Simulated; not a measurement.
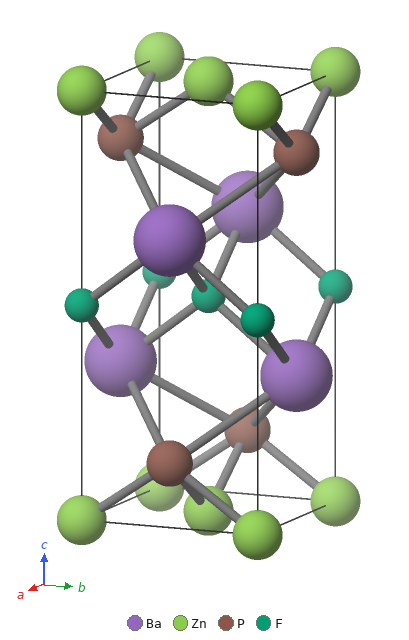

The figure gives a ball-and-stick picture of the atoms, viewed slightly off an axis. One conventional unit cell is framed, with atoms on its boundary repeated. Cell: a = 4.14 Å, b = 4.14 Å, c = 9.41 Å, α = 90.00°, β = 90.00°, γ = 90.00°.

Where the cell comes from: a measured structure from the Crystallography Open Database, scaled to 98.5 % of the listed volume. No relaxation was applied. The program was used for an electronic-structure calculation on it.

What is this?

Answer. The structure is one of BaZnPF. The atoms follow space group P4/nmm (No. 129); the Bravais lattice is primitive tetragonal. It has 8 atoms to the cell (2 Ba, 2 Zn, 2 P, 2 F). The Ba atoms are each bonded to four P and four F (about 3.4 Å to P, 2.6 Å to F). Zn sits among four P in a tetrahedral arrangement at about 2.5 Å. Every P atom has four Ba and four Zn (about 3.4 Å to Ba, 2.5 Å to Zn) as neighbours. The neighbours of F are four Ba in a tetrahedral arrangement at about 2.6 Å. With all bonds counted the structure is a three-dimensional framework. Leaving out the bonds to Ba, what remains is ZnP layers parallel to (001).

Electronic-structure method: unnamed code, DFT, PAW plane waves, r2SCAN. Parameters: E_cut = 500 eV, a 6×6×3 grid in reciprocal space, cold smearing of 0.1 eV, no spin polarisation.

Metal or not?

Answer. A semiconductor at this level, with a gap of 0.73 eV on the k-mesh.

What does a Bader analysis give?

Answer. Ba +1.56 e; Zn +0.61 e; P -1.32 e; F -0.85 e.

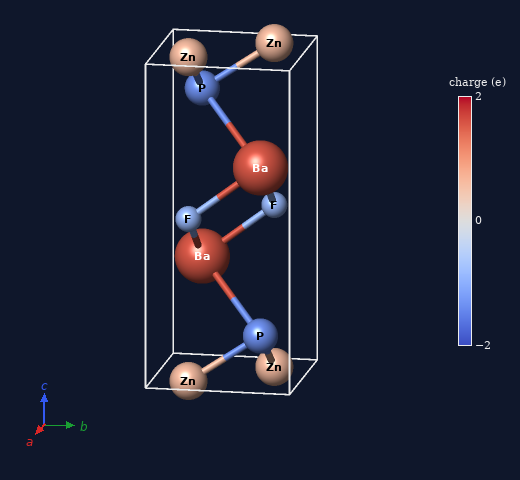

The atoms coloured by those charges. The run's cell of 8 atoms is drawn, so axes and origin can differ from the first picture.

Is this the optimised geometry for these settings?

Answer. No. The largest force is 0.11 eV/Å, on P. The pressure is 0.7 GPa, so the cell would expand.

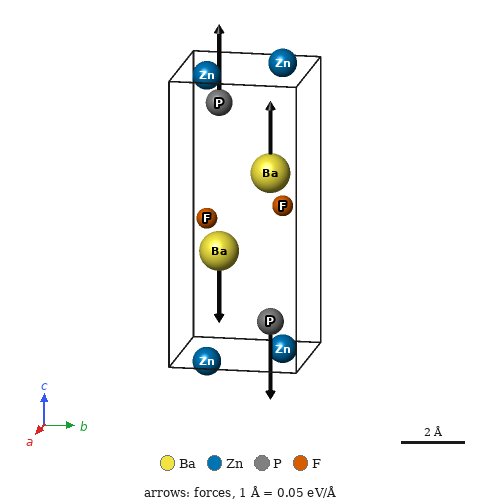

The forces as arrows. The run's cell of 8 atoms is drawn, so axes and origin can differ from the first picture.

Cost: the run behind this (8 atoms in its input) needed 2.2 min on one thread (processor not recorded). The program was a development build.
